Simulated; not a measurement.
# MoIr: a relaxation, part 2 of 3

Aim: relax the cell and atoms of MoIr.

DFT LDA, scalar-relativistic, plane waves, PAW. Earlier steps stand in the parts before.

## 3. Coarse relaxation

Input file input.yaml:

```yaml
crystal:
  lattice:
    - [4.429, 0.0, 0.0]
    - [0.0, 2.752, 0.0]
    - [0.0, 0.0, 4.804]
  atoms:
    - { symbol: Mo, position: [0.25, 0.0, 0.167] }
    - { symbol: Mo, position: [0.75, 0.0, 0.833] }
    - { symbol: Ir, position: [0.25, 0.5, 0.667] }
    - { symbol: Ir, position: [0.75, 0.5, 0.333] }
basis:
  ecutwfc: 420
kpoints:
  mp_grid: { grid: [4, 8, 4] }
hamiltonian:
  xc: lda
scf:
  occupations: { method: gaussian, width: 0.1 }
output:
  forces: true
  stress: true
  eigenvalues: true
relax:
  adjacent_minimum: "off"
  f_tol: 0.05
  max_steps: 80
  cell: { stress_tol: 0.5 }
```

The program printed:

```text
Warning: RAYON_NUM_THREADS=1 ignored (pool sized by the plan → 1); use --threads N
Engine: dft, aarch64-unknown-linux-gnu
Pseudopotentials: kind: paw
Pseudopotential: Mo, paw, valence charge 14, recommended cutoff 420 eV (normal), Mo.paw
Pseudopotential: Ir, paw, valence charge 17, recommended cutoff 420 eV (normal), Ir.paw
Functional definition: SPW92
  exchange = slater_x
  correlation = pw_c
Crystal: 4 atoms, lattice volume = 58.554 Å³
Basis set: ecut = 420 eV, 1143 PW (Γ)
Bands: 38, of which v1, the nominal top of the filled ones, is band 31 counted from 1 (30 counted from 0)
Symmetry: 8 space group operations
Space group: Pmma (ITA 51), of the structure as read, at distance tolerance 3.9e-5 Å
k-points: 45 of 128
Non-local potential: Mo, projectors of the file, l = 0: 3, l = 1: 2, l = 2: 2, l = 3: 1
Non-local potential: Ir, projectors of the file, l = 0: 3, l = 1: 2, l = 2: 2, l = 3: 1
PAW form: soft (Blöchl's): semilocal exchange-correlation on the pseudo side does not see the compensation charge
PAW frozen core: Mo, regenerated for the run's functional, and the local potential with it (the file was generated under x = pbe(κ = 0.804, μ = 0.2195149727645171), c = pbe(β = 0.06672455060314922))
PAW frozen core: Ir, regenerated for the run's functional, and the local potential with it (the file was generated under x = pbe(κ = 0.804, μ = 0.2195149727645171), c = pbe(β = 0.06672455060314922))
PAW one-centre angular grid: Mo, 590 points (default); XC on 64 Gauss nodes
PAW one-centre angular grid: Ir, 590 points (default); XC on 64 Gauss nodes
Initial density: superposition of atomic densities (neutral atoms: chi_scale 0, normalization atom), corrected by the library's trained network
Initial wavefunctions: pseudopotential atomic-orbital guess
Functional: x = slater, c = lda
SCF iter   1: F=—  HF=-33013.903868 eV  |F-HF|=—  |Δ(HF+E_count)|=         —  Δρ=9.42e-3  dr2=1.87e-2  ethr=1.77e-3  ⟨swp⟩=5.5  Hψ=5860  notcnv=0  defer=1
preconditioner: auto → Kerker (q_TF=auto, 2.754 Å⁻¹)  [metal: Δε(μ)=0.093 eV  Ē_g=5.604 eV  σ=0.100 eV  W_gap=0.46  n_scr=20 (ndim 8)  ℏωp=26.6 eV  f_vac=0.000  D(μ)=1.49/eV (n_scr^D=8)]
SCF iter   2: F=—  HF=-33013.905467 eV  |F-HF|=—  |Δ(HF+E_count)|=   1.60e-3  Δρ=5.36e-3  dr2=6.22e-3  ethr=3.02e-5  ⟨swp⟩=1.8  Hψ=2325  notcnv=0  defer=1
SCF iter   3: F=—  HF=-33013.905392 eV  |F-HF|=—  |Δ(HF+E_count)|=   7.46e-5  Δρ=4.02e-4  dr2=4.77e-5  ethr=1.00e-5  ⟨swp⟩=1.4  Hψ=1836  notcnv=0  defer=1
SCF iter   4: F=—  HF=-33013.905385 eV  |F-HF|=—  |Δ(HF+E_count)|=   7.66e-6  Δρ=9.51e-5  dr2=6.80e-6  ethr=7.70e-8  ⟨swp⟩=2.3  Hψ=2612  notcnv=0  defer=1
SCF iter   5: F=—  HF=-33013.905384 eV  |F-HF|=—  |Δ(HF+E_count)|=   8.68e-7  Δρ=2.68e-5  dr2=3.51e-7  ethr=1.10e-8  ⟨swp⟩=1.8  Hψ=1842  notcnv=0  defer=1
SCF iter   6: F=-33013.905384 eV  HF=-33013.905384 eV  |F-HF|=6.95e-9  |Δ(HF+E_count)|=   2.01e-8  Δρ=4.57e-6  dr2=1.38e-8  ethr=1.61e-10  ⟨swp⟩=7.2  Hψ=6071  notcnv=0
SCF 1 converged in 6 iterations: F = -33013.905384 eV  dr2 = 1.38e-8
relax step   1: F+E_penalty+E_count = -33013.90538364 eV  Δ(F+E_penalty+E_count) = +0.000e0 eV  max|allowed force component| = 6.144e-1 eV/Å  Δτ_max = 0.0000 Å  P = -8.286 GPa  Ω = 58.554 Å³  (6 SCF iters, dr2 threshold 1.00e-7 eV, accepted)
Crystal: 4 atoms, lattice volume = 54.214 Å³
Basis set: ecut = 420 eV, 1057 PW (Γ)
Initial density: handed on by an earlier stage of this run
Initial wavefunctions: those handed on with the density
iter 1 solved again at ethr=1.54e-4 eV; its pass at ethr=3.10e-3 eV (dr2=9.56e-2 eV) is discarded
SCF iter   1: F=—  HF=-33013.660843 eV  |F-HF|=—  |Δ(HF+E_count)|=         —  Δρ=1.52e-2  dr2=9.57e-2  ethr=1.54e-4  ⟨swp⟩=1.0  Hψ=7570  notcnv=0
preconditioner: auto → Kerker (q_TF=auto, 2.790 Å⁻¹)  [metal: Δε(μ)=0.016 eV  Ē_g=6.200 eV  σ=0.100 eV  W_gap=0.09  n_scr=20 (ndim 8)  ℏωp=27.6 eV  f_vac=0.000  D(μ)=2.06/eV (n_scr^D=10)]
SCF iter   2: F=—  HF=-33013.643241 eV  |F-HF|=—  |Δ(HF+E_count)|=   1.76e-2  Δρ=9.02e-3  dr2=3.85e-2  ethr=1.54e-4  ⟨swp⟩=1.0  Hψ=1710  notcnv=0
SCF iter   3: F=—  HF=-33013.631488 eV  |F-HF|=—  |Δ(HF+E_count)|=   1.18e-2  Δρ=8.92e-4  dr2=4.21e-4  ethr=6.21e-5  ⟨swp⟩=2.0  Hψ=2437  notcnv=0
SCF iter   4: F=—  HF=-33013.631413 eV  |F-HF|=—  |Δ(HF+E_count)|=   7.52e-5  Δρ=1.46e-4  dr2=1.68e-5  ethr=6.79e-7  ⟨swp⟩=2.0  Hψ=2397  notcnv=0
SCF iter   5: F=—  HF=-33013.631405 eV  |F-HF|=—  |Δ(HF+E_count)|=   7.93e-6  Δρ=3.81e-5  dr2=9.11e-7  ethr=2.71e-8  ⟨swp⟩=2.0  Hψ=2375  notcnv=0
SCF iter   6: F=-33013.631405 eV  HF=-33013.631405 eV  |F-HF|=2.69e-8  |Δ(HF+E_count)|=   2.34e-7  Δρ=8.12e-6  dr2=4.28e-8  ethr=6.45e-10  ⟨swp⟩=5.1  Hψ=6401  notcnv=0
SCF 2 converged in 6 iterations: F = -33013.631405 eV  dr2 = 4.28e-8
relax step   2: F+E_penalty+E_count = -33013.63140453 eV  Δ(F+E_penalty+E_count) = +2.740e-1 eV  max|allowed force component| = 1.383e0 eV/Å  Δτ_max = 0.1000 Å  P = +22.309 GPa  Ω = 54.214 Å³  energy of the carried Pulay correction = +7.556e-4 eV  (6 SCF iters, dr2 threshold 4.00e-7 eV, rejected (line search))
Crystal: 4 atoms, lattice volume = 57.318 Å³
Basis set: ecut = 420 eV, 1133 PW (Γ)
iter 1 solved again at ethr=8.97e-5 eV; its pass at ethr=3.10e-3 eV (dr2=5.56e-2 eV) is discarded
SCF iter   1: F=—  HF=-33013.990409 eV  |F-HF|=—  |Δ(HF+E_count)|=         —  Δρ=1.08e-2  dr2=5.69e-2  ethr=8.97e-5  ⟨swp⟩=1.0  Hψ=7513  notcnv=0
preconditioner: auto → Kerker (q_TF=auto, 2.764 Å⁻¹)  [metal: Δε(μ)=0.044 eV  Ē_g=5.785 eV  σ=0.100 eV  W_gap=0.24  n_scr=20 (ndim 8)  ℏωp=26.9 eV  f_vac=0.000  D(μ)=1.54/eV (n_scr^D=8)]
SCF iter   2: F=—  HF=-33013.981070 eV  |F-HF|=—  |Δ(HF+E_count)|=   9.34e-3  Δρ=6.47e-3  dr2=2.37e-2  ethr=8.97e-5  ⟨swp⟩=1.0  Hψ=1710  notcnv=0
SCF iter   3: F=—  HF=-33013.974306 eV  |F-HF|=—  |Δ(HF+E_count)|=   6.76e-3  Δρ=6.56e-4  dr2=2.66e-4  ethr=3.82e-5  ⟨swp⟩=2.0  Hψ=2404  notcnv=0
SCF iter   4: F=—  HF=-33013.974264 eV  |F-HF|=—  |Δ(HF+E_count)|=   4.22e-5  Δρ=1.21e-4  dr2=1.28e-5  ethr=4.30e-7  ⟨swp⟩=2.0  Hψ=2386  notcnv=0
SCF iter   5: F=—  HF=-33013.974255 eV  |F-HF|=—  |Δ(HF+E_count)|=   8.47e-6  Δρ=3.01e-5  dr2=6.92e-7  ethr=2.06e-8  ⟨swp⟩=2.0  Hψ=2376  notcnv=0
SCF iter   6: F=—  HF=-33013.974258 eV  |F-HF|=—  |Δ(HF+E_count)|=   2.73e-6  Δρ=6.76e-6  dr2=2.79e-8  ethr=1.12e-9  ⟨swp⟩=2.3  Hψ=2434  notcnv=0
SCF iter   7: F=-33013.974258 eV  HF=-33013.974258 eV  |F-HF|=1.75e-10  |Δ(HF+E_count)|=   5.33e-9  Δρ=9.68e-7  dr2=4.07e-10  ethr=6.45e-12  ⟨swp⟩=4.4  Hψ=5599  notcnv=0
SCF 3 converged in 7 iterations: F = -33013.974258 eV  dr2 = 4.07e-10
relax step   3: F+E_penalty+E_count = -33013.97425816 eV  Δ(F+E_penalty+E_count) = -6.887e-2 eV  max|allowed force component| = 6.769e-2 eV/Å  Δτ_max = 0.0307 Å  P = -1.050 GPa  Ω = 57.318 Å³  energy of the carried Pulay correction = +2.095e-4 eV  (7 SCF iters, accepted)
Crystal: 4 atoms, lattice volume = 57.100 Å³
iter 1 solved again at ethr=4.54e-7 eV; its pass at ethr=3.10e-3 eV (dr2=2.81e-4 eV) is discarded
SCF iter   1: F=—  HF=-33013.975399 eV  |F-HF|=—  |Δ(HF+E_count)|=         —  Δρ=5.75e-4  dr2=3.02e-4  ethr=4.54e-7  ⟨swp⟩=3.0  Hψ=7720  notcnv=0
preconditioner: auto → Kerker (q_TF=auto, 2.766 Å⁻¹)  [metal: Δε(μ)=0.037 eV  Ē_g=5.801 eV  σ=0.100 eV  W_gap=0.20  n_scr=20 (ndim 8)  ℏωp=26.9 eV  f_vac=0.000  D(μ)=1.57/eV (n_scr^D=8)]
SCF iter   2: F=—  HF=-33013.975365 eV  |F-HF|=—  |Δ(HF+E_count)|=   3.47e-5  Δρ=3.22e-4  dr2=1.06e-4  ethr=4.54e-7  ⟨swp⟩=1.0  Hψ=1710  notcnv=0
SCF iter   3: F=—  HF=-33013.975342 eV  |F-HF|=—  |Δ(HF+E_count)|=   2.22e-5  Δρ=4.42e-5  dr2=2.32e-6  ethr=1.71e-7  ⟨swp⟩=2.0  Hψ=2261  notcnv=0
iter 4 did not close the SCF: its close was put off for the readings that it lacked (scf_convergence_deferred on its scf_iter line)
SCF iter   4: F=-33013.975342 eV  HF=-33013.975342 eV  |F-HF|=1.26e-8  |Δ(HF+E_count)|=   7.04e-7  Δρ=8.97e-6  dr2=3.08e-8  ethr=3.75e-9  ⟨swp⟩=2.0  Hψ=2374  notcnv=0
iter 5 did not close the SCF: its close was put off for the readings that it lacked (scf_convergence_deferred on its scf_iter line)
SCF iter   5: F=-33013.975342 eV  HF=-33013.975342 eV  |F-HF|=2.68e-9  |Δ(HF+E_count)|=   7.64e-9  Δρ=2.12e-6  dr2=4.11e-9  ethr=4.97e-11  ⟨swp⟩=2.4  Hψ=2680  notcnv=0
SCF iter   6: F=-33013.975342 eV  HF=-33013.975342 eV  |F-HF|=8.00e-11  |Δ(HF+E_count)|=   1.04e-9  Δρ=4.18e-7  dr2=1.19e-10  ethr=6.63e-12  ⟨swp⟩=1.0  Hψ=4260  notcnv=0
SCF 4 converged in 6 iterations: F = -33013.975342 eV  dr2 = 1.19e-10
relax step   4: F+E_penalty+E_count = -33013.97534173 eV  Δ(F+E_penalty+E_count) = -1.084e-3 eV  max|allowed force component| = 3.964e-2 eV/Å  Δτ_max = 0.0016 Å  P = +0.343 GPa  Ω = 57.100 Å³  energy of the carried Pulay correction = +2.468e-4 eV  (6 SCF iters, dr2 threshold 4.00e-7 eV, accepted)
Crystal: 4 atoms, lattice volume = 57.159 Å³
iter 1 solved again at ethr=5.37e-8 eV; its pass at ethr=3.10e-3 eV (dr2=3.33e-5 eV) is discarded
SCF iter   1: F=—  HF=-33013.975513 eV  |F-HF|=—  |Δ(HF+E_count)|=         —  Δρ=3.14e-4  dr2=3.72e-5  ethr=5.37e-8  ⟨swp⟩=2.3  Hψ=6947  notcnv=0
preconditioner: auto → Kerker (q_TF=auto, 2.766 Å⁻¹)  [metal: Δε(μ)=0.039 eV  Ē_g=5.795 eV  σ=0.100 eV  W_gap=0.22  n_scr=20 (ndim 8)  ℏωp=26.9 eV  f_vac=0.000  D(μ)=1.58/eV (n_scr^D=8)]
SCF iter   2: F=—  HF=-33013.975506 eV  |F-HF|=—  |Δ(HF+E_count)|=   7.19e-6  Δρ=1.80e-4  dr2=1.23e-5  ethr=5.37e-8  ⟨swp⟩=1.0  Hψ=1710  notcnv=0
iter 3 did not close the SCF: its close was put off for the readings that it lacked (scf_convergence_deferred on its scf_iter line)
SCF iter   3: F=-33013.975502 eV  HF=-33013.975502 eV  |F-HF|=2.02e-7  |Δ(HF+E_count)|=   3.99e-6  Δρ=1.97e-5  dr2=3.01e-7  ethr=1.98e-8  ⟨swp⟩=2.3  Hψ=2400  notcnv=0
iter 4 did not close the SCF: its close was put off for the readings that it lacked (scf_convergence_deferred on its scf_iter line)
SCF iter   4: F=-33013.975502 eV  HF=-33013.975502 eV  |F-HF|=7.72e-9  |Δ(HF+E_count)|=   8.96e-8  Δρ=3.82e-6  dr2=1.03e-8  ethr=4.86e-10  ⟨swp⟩=2.0  Hψ=2374  notcnv=0
iter 5 did not close the SCF: its close was put off for the readings that it lacked (scf_convergence_deferred on its scf_iter line)
SCF iter   5: F=-33013.975502 eV  HF=-33013.975502 eV  |F-HF|=2.47e-10  |Δ(HF+E_count)|=   1.39e-9  Δρ=6.04e-7  dr2=3.50e-10  ethr=1.66e-11  ⟨swp⟩=2.0  Hψ=2272  notcnv=0
SCF iter   6: F=-33013.975502 eV  HF=-33013.975502 eV  |F-HF|=1.46e-11  |Δ(HF+E_count)|=  8.73e-11  Δρ=1.61e-7  dr2=2.13e-11  ethr=1.00e-12  ⟨swp⟩=1.0  Hψ=4169  notcnv=0
SCF 5 converged in 6 iterations: F = -33013.975502 eV  dr2 = 2.13e-11
relax step   5: F+E_penalty+E_count = -33013.97550208 eV  Δ(F+E_penalty+E_count) = -1.604e-4 eV  max|allowed force component| = 1.164e-2 eV/Å  Δτ_max = 0.0021 Å  P = -0.014 GPa  Ω = 57.159 Å³  energy of the carried Pulay correction = +2.367e-4 eV  (6 SCF iters, dr2 threshold 4.00e-7 eV, accepted)
Initial wavefunctions: pseudopotential atomic-orbital guess (no wavefunctions were taken with the density)
iter 1 solved again at ethr=5.85e-8 eV; its pass at ethr=3.10e-3 eV (dr2=3.63e-5 eV) is discarded
SCF iter   1: F=—  HF=-33013.975252 eV  |F-HF|=—  |Δ(HF+E_count)|=         —  Δρ=4.03e-5  dr2=1.43e-7  ethr=5.85e-8  ⟨swp⟩=3.2  Hψ=9832  notcnv=0
preconditioner: auto → Kerker (q_TF=auto, 2.766 Å⁻¹)  [metal: Δε(μ)=0.040 eV  Ē_g=5.795 eV  σ=0.100 eV  W_gap=0.22  n_scr=20 (ndim 8)  ℏωp=26.9 eV  f_vac=0.000  D(μ)=1.58/eV (n_scr^D=8)]
SCF iter   2: F=—  HF=-33013.975250 eV  |F-HF|=—  |Δ(HF+E_count)|=   2.27e-6  Δρ=2.10e-5  dr2=3.72e-8  ethr=2.31e-10  ⟨swp⟩=2.0  Hψ=3013  notcnv=0
iter 3 did not close the SCF: its close was put off for the readings that it lacked (scf_convergence_deferred on its scf_iter line)
SCF iter   3: F=-33013.975250 eV  HF=-33013.975250 eV  |F-HF|=1.67e-10  |Δ(HF+E_count)|=   8.70e-9  Δρ=1.01e-6  dr2=2.59e-10  ethr=6.00e-11  ⟨swp⟩=2.0  Hψ=2160  notcnv=0
iter 4 did not close the SCF: its close was put off for the readings that it lacked (scf_convergence_deferred on its scf_iter line)
SCF iter   4: F=-33013.975250 eV  HF=-33013.975250 eV  |F-HF|=7.28e-12  |Δ(HF+E_count)|=  7.28e-12  Δρ=7.46e-8  dr2=2.75e-12  ethr=1.00e-12  ⟨swp⟩=2.1  Hψ=2966  notcnv=0
iter 5 did not close the SCF: its close was put off for the readings that it lacked (scf_convergence_deferred on its scf_iter line)
SCF iter   5: F=-33013.975250 eV  HF=-33013.975250 eV  |F-HF|=1.46e-11  |Δ(HF+E_count)|=  1.46e-11  Δρ=2.24e-8  dr2=3.26e-13  ethr=1.00e-12  ⟨swp⟩=1.0  Hψ=1710  notcnv=0
iter 6 did not close the SCF: its close was put off for the readings that it lacked (scf_convergence_deferred on its scf_iter line)
SCF iter   6: F=-33013.975250 eV  HF=-33013.975250 eV  |F-HF|=7.28e-12  |Δ(HF+E_count)|=  7.28e-12  Δρ=3.90e-9  dr2=1.67e-14  ethr=1.00e-12  ⟨swp⟩=1.0  Hψ=1710  notcnv=0
SCF iter   7: F=-33013.975250 eV  HF=-33013.975250 eV  |F-HF|=7.28e-12  |Δ(HF+E_count)|=  7.28e-12  Δρ=9.77e-10  dr2=6.72e-16  ethr=1.00e-12  ⟨swp⟩=1.0  Hψ=3600  notcnv=0
SCF 6 converged in 7 iterations: F = -33013.975250 eV  dr2 = 6.72e-16
relax step   6: F+E_penalty+E_count = -33013.97525006 eV  Δ(F+E_penalty+E_count) = +2.520e-4 eV  max|allowed force component| = 1.163e-2 eV/Å  Δτ_max = 0.0000 Å  P = -0.009 GPa  Ω = 57.159 Å³  stress off target by 3.67e-2 GPa  SCF on the basis re-selected at this cell (its energy is not comparable with the rows above)  (7 SCF iters)
basis re-selected at this cell: Δ(F+E_penalty+E_count) = +2.520e-4 eV, ΔP = +0.005 GPa vs the last step (what re-selecting the basis moved, of the pressure what is left beyond the Pulay correction that the steps carried, after the strain that the cell walked since its last selection, with what the two solves' SCF thresholds leave and, on support functions, any second-order correction that the steps lacked; it is no measure of the basis error at this ecutwfc). The dense FFT grid was sized anew with the basis: this SCF ran on 30×20×32 points, the steps before it on 30×20×36, so part of this shift can come from that change (see relax.cell in the input reference). This SCF's stress stands 3.67e-2 GPa from its target on what of the cell is left free (relax.cell.stress_tol is 5.00e-1 GPa) and its largest allowed force component is 1.16e-2 eV/Å (relax.f_tol is 5.00e-2 eV/Å): within both
SCF converged after 7 iterations
Free energy (F): -33013.975250 eV
Harris-Foulkes:  -33013.975250 eV  (|F-HF|=7.28e-12)
Internal energy: -33013.967372 eV  (E = F + TS)
E sigma→0 (E₀):  -33013.971311 eV
Entropy (-TS):   -0.007878 eV (-1.970 meV/atom)
Fermi energy:    23.702730 eV
--- Per-component energies (eV) ---
  E_band       = -250.727024
  E_kinetic    = 2134.919358
  E_local      = -3685.317513  (includes V_loc(G=0)·N_el)
  E_nonlocal   = 454.566055
  E_hartree    = 1339.049050
  E_xc         = -901.056293
  E_vxc        = -1061.495117  (∫ρ·V_xc dr)
  E_paw        = -24085.388971  (= ΣΔE_a)
  E_vpaw       = -771.498057  (= ΣTr[D̂ρ^β])
  E_aug_tail   = 0.000150  (compensation charges beyond the density's cutoff)
  E_ewald      = -8272.508045
  E_core_change = 1.768837  (= ΣΔE_core)
  E_smearing   = -0.007878  (= −TS)
  E_closure    = -0.000000  (closes the sum)
  Σ components = -33013.975250   (vs F -33013.975250, Δ=0.00e0)
--- Forces (eV/Å), atoms counted from 1 ---
  atom   1  Mo     0.00000000     0.00000000    -0.01163178
  atom   2  Mo     0.00000000     0.00000000     0.01163178
  atom   3  Ir     0.00000000     0.00000000    -0.00102959
  atom   4  Ir     0.00000000     0.00000000     0.00102959
  max |Σ_I F_I| component: 2.17e-19 eV/Å
--- Stress (GPa, compression-positive) ---
        0.006291       0.000000       0.000000
        0.000000      -0.036744       0.000000
        0.000000       0.000000       0.002193
  P = ⅓ Tr σ = -0.0094 GPa (-0.094 kbar)
--- Band table (eV; the first three rows and the last of 45) ---
  k-point 0: bands = ["-68.6251", "-68.6063", "-37.0220", "-36.9091", "-25.5735", "-25.4870", "-25.3689", "-25.3440", "-25.2628", "-25.2291", "-11.3958", "-11.2892", "-11.0025", "-10.8289", "-10.6743", "-10.5909", "14.5923", "16.8649", "17.3485", "17.9240", "17.9739", "20.8526", "21.0955", "21.2321", "21.3314", "21.9248", "22.0525", "22.2977", "22.4442", "22.6138", "22.8543", "23.4041", "24.7861", "26.0321", "26.5461", "26.7621", "27.1870", "27.4285"]
  k-point 1: bands = ["-68.6250", "-68.6064", "-37.0228", "-36.9098", "-25.5714", "-25.4813", "-25.3654", "-25.3461", "-25.2621", "-25.2296", "-11.3953", "-11.2955", "-11.0291", "-10.8304", "-10.6767", "-10.5909", "15.1513", "17.1315", "17.6136", "18.0704", "18.3606", "20.3476", "21.0194", "21.5408", "21.5781", "21.6648", "21.7461", "22.1871", "22.2203", "22.4078", "22.6816", "22.8766", "23.5406", "25.9029", "26.1583", "26.3198", "26.6103", "27.4606"]
  k-point 2: bands = ["-68.6250", "-68.6064", "-37.0235", "-36.9105", "-25.5693", "-25.4756", "-25.3620", "-25.3483", "-25.2614", "-25.2301", "-11.3947", "-11.3009", "-11.0565", "-10.8319", "-10.6790", "-10.5909", "16.0897", "17.0058", "18.0852", "18.1690", "19.1975", "19.7778", "20.4092", "20.9419", "21.3097", "21.4308", "21.8116", "21.9455", "22.3737", "22.8046", "22.8312", "22.8808", "23.1396", "24.4870", "24.9418", "25.3468", "26.6671", "27.4947"]
  k-point 44: bands = ["-68.5958", "-68.5958", "-36.8533", "-36.8533", "-25.6396", "-25.6396", "-25.5041", "-25.5041", "-25.2981", "-25.2981", "-11.5591", "-11.5591", "-11.2702", "-11.2702", "-10.7850", "-10.7850", "17.1564", "17.1564", "17.4344", "17.4344", "19.0904", "19.0904", "19.1425", "19.1425", "22.5461", "22.5461", "24.0001", "24.0001", "24.3166", "24.3166", "25.0285", "25.0285", "25.8343", "25.8343", "27.2518", "27.2518", "27.7860", "27.7860"]
--- Relaxed structure (5 steps of the walk, 4 accepted, 1 SCFs on fresh bases) ---
  F+E_penalty+E_count = -33013.97525006 eV   max|allowed force component| = 1.163e-2 eV/Å   (the final SCF, on the basis selected at the relaxed cell)
  cell:  # Å, volume = 57.1587 Å³
    - [4.3836887905622195, 0.0, 0.0]
    - [0.0, 2.7355991966076116, 0.0]
    - [0.0, 0.0, 4.766399182104363]
  atoms:
    - { symbol: Mo, position: [0.25, 0.0, 0.17235744893331337] }
    - { symbol: Mo, position: [0.75, 0.0, 0.8276425510666866] }
    - { symbol: Ir, position: [0.25, 0.5, 0.6741555363965823] }
    - { symbol: Ir, position: [0.75, 0.5, 0.3258444636034178] }
```

Wall time 34 s (1 thread of an Arm CPU, shared host); peak memory 0.37 GiB.

The steps of the relaxation:

```
step  energy from step 1 (eV/cell)  largest force component (eV/Å)  pressure (GPa)  volume (Å³)
   1                        0.0000                          0.6144           -8.29        58.55
   2                        0.2740                          1.3825           22.31        54.21
   3                       -0.0689                          0.0677           -1.05        57.32
   4                       -0.0700                          0.0396            0.34        57.10
   5                       -0.0701                          0.0116           -0.01        57.16
   6                       -0.0699                          0.0116           -0.01        57.16
```

Step 1 is the start. Step 6 repeats the geometry before it on a plane-wave basis chosen anew for that cell, so its energy need not be comparable with the rows above. The walk judges its steps with a correction for the finite basis (Pulay term) that this column leaves out, so accepted steps can climb here and lower ones be refused.

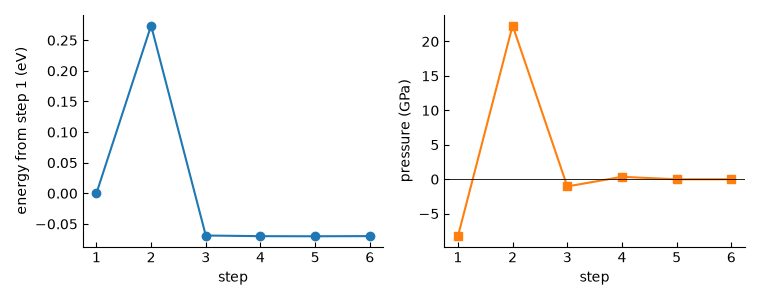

Energy and pressure along the relaxation.

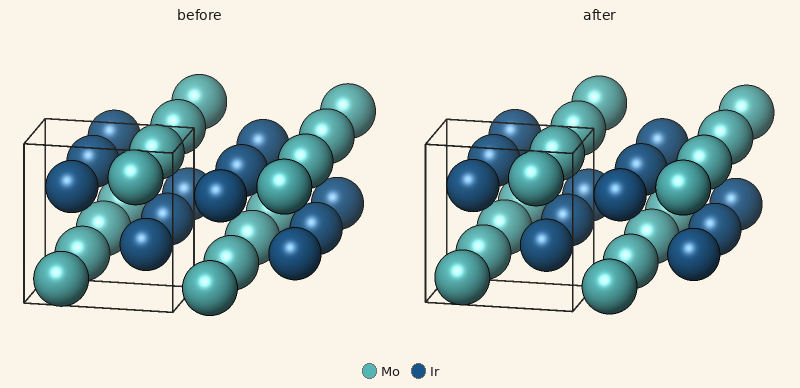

The structure before (left) and after (right) the relaxation, drawn at the same scale.

|  | before | after | change |
| --- | --- | --- | --- |
| a (Å) | 4.429 | 4.384 | -1.0 % |
| b (Å) | 2.752 | 2.736 | -0.6 % |
| c (Å) | 4.804 | 4.766 | -0.8 % |
| volume (Å³/atom) | 14.64 | 14.29 | -2.4 % |
| shortest distance (Å) | 2.726 | 2.685 | -1.5 % |
| space group (0.01 Å) | Pmma | Pmma | same |

Forces and stress were held to the start's 8 operations: a distortion of lower symmetry was not tested.

(Continued in part 3 of 3.)
